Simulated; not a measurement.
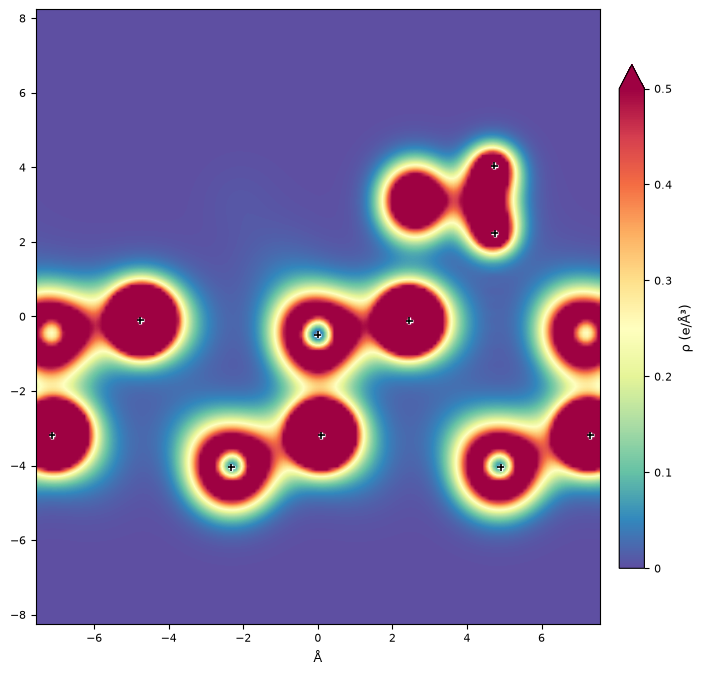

The valence charge density (pseudo) on a plane through atoms (crosses mark nuclei in the plane).

Theory: DFT PBE+D3(BJ), scalar-relativistic, plane waves, PAW.

Candidates:
A. In3Sb3H3N (slab), a = 9.26 Å, b = 6.55 Å, c = 24.23 Å, α = 90.00°, β = 90.00°, γ = 90.00°. Relaxed with some atoms or directions held in place (force components of up to 0.8 eV/Å remain).
B. InP (slab), a = 7.73 Å, b = 7.73 Å, c = 21.47 Å, α = 90.00°, β = 90.00°, γ = 90.00°. 
C. In8P8H2CCl2 (slab), a = 8.33 Å, b = 8.33 Å, c = 24.06 Å, α = 90.00°, β = 90.00°, γ = 120.00°. 

**Which candidate gave the map?**

Candidate C: In8P8H2CCl2 on the (110) plane of the calculation cell, a cut from vacuum to vacuum, which holds P, In and H. In–P (2.49 Å): ρ is about 0.5 e/Å³ halfway. In–P (2.55 Å): the density is about 0.44 e/Å³ at the midpoint.

Timing: 3 timed runs behind this (inputs of 20 to 24 atoms) took 15 s to 11 min of wall time each, on 4 threads of various Arm Neoverse and Intel Xeon processors. The hosts were shared, and the program was a development build.
